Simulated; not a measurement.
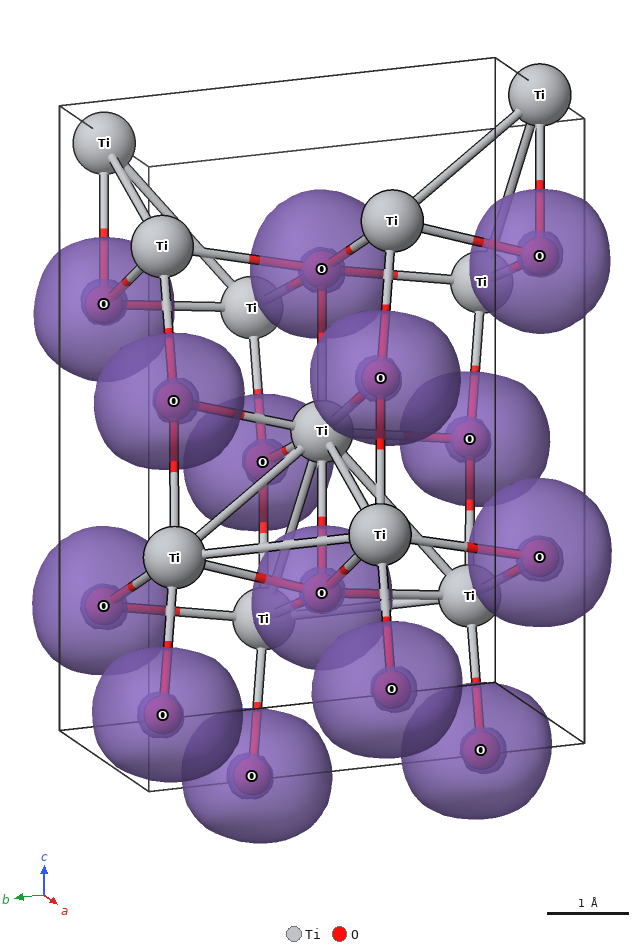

*Ti3O4. Isosurface of the electron localisation function at 0.6 (purple), seen at an oblique angle. Only the valence region is drawn (cores and ρ < 0.01 e/Å³ removed). Sticks mark near contacts.*

Space group Amm2; a cell that goes back to a database of computed crystals (as listed there, or changed since), not necessarily the ambient phase; not relaxed (largest force 0.3 eV/Å); computed without spin polarisation.

The calculation used an electronic-structure code, DFT PBEsol, scalar-relativistic, plane waves, PAW.

Input

```
crystal:
  lattice:
    - [2.9128162305, -4.0303540204, 0.0]
    - [2.9128162305, 4.0303540204, 0.0]
    - [0.0, 0.0, 2.9690273776]
  atoms:
    - { symbol: Ti, position: [-0.0110579039, 0.0110579039, 0.5] }
    - { symbol: Ti, position: [0.5206262911, 0.0074066942, 0.0] }
    - { symbol: Ti, position: [-0.0074066942, 0.4793737089, 0.0] }
    - { symbol: O, position: [0.7697445275, 0.7558220941, 0.0] }
    - { symbol: O, position: [0.2486815815, 0.7513184185, 0.5] }
    - { symbol: O, position: [0.2441779059, 0.2302554725, 0.0] }
    - { symbol: O, position: [0.7309284711, 0.2690715289, 0.5] }
basis:
  ecutwfc: 420
kpoints:
  mp_grid: { grid: [8, 8, 14] }
hamiltonian:
  xc: pbesol
scf:
  occupations: { method: gaussian, width: 0.15 }
output:
  forces: true
  stress: true
  eigenvalues: true
  write_density: true
  write_potential: true
  elf: true
  volumetric_format: npy
```

Run with:

```sh
dft run input.yaml --threads 2 --pin off --max-ram 5120MiB --backend cpu --events-out ev --progress --plain --runs-dir out
```

Below, planes, directions and counts refer to the conventional cell (a = 2.97 Å, b = 5.83 Å, c = 8.06 Å, α = 90.00°, β = 90.00°, γ = 90.00°).

Describe the localisation domains.

Answer. The surface consists of eight regions wrapped around O (the valence shell of each), counted in one cell of 14 atoms. Any copies at cell faces, edges or corners count once. Along the contacts the grid gives the following. Ti–O (2.02 Å): the ELF peaks at about 0.80 in the valence shell of O, 0.6 Å from its nucleus, and is about 0.15 at the midpoint; no localised pair shows between them. Ti–Ti (2.75 Å): the ELF is about 0.20 at the midpoint (no shared electron pair shows on this line).

Timing: the PBEsol single point behind this (7 atoms in its input) needed 53 s on 2 threads of Intel Xeon at 2.5 GHz (Skylake/Cascade Lake), with a peak memory of 0.61 GiB. The host was shared with other jobs. The program was a development build.
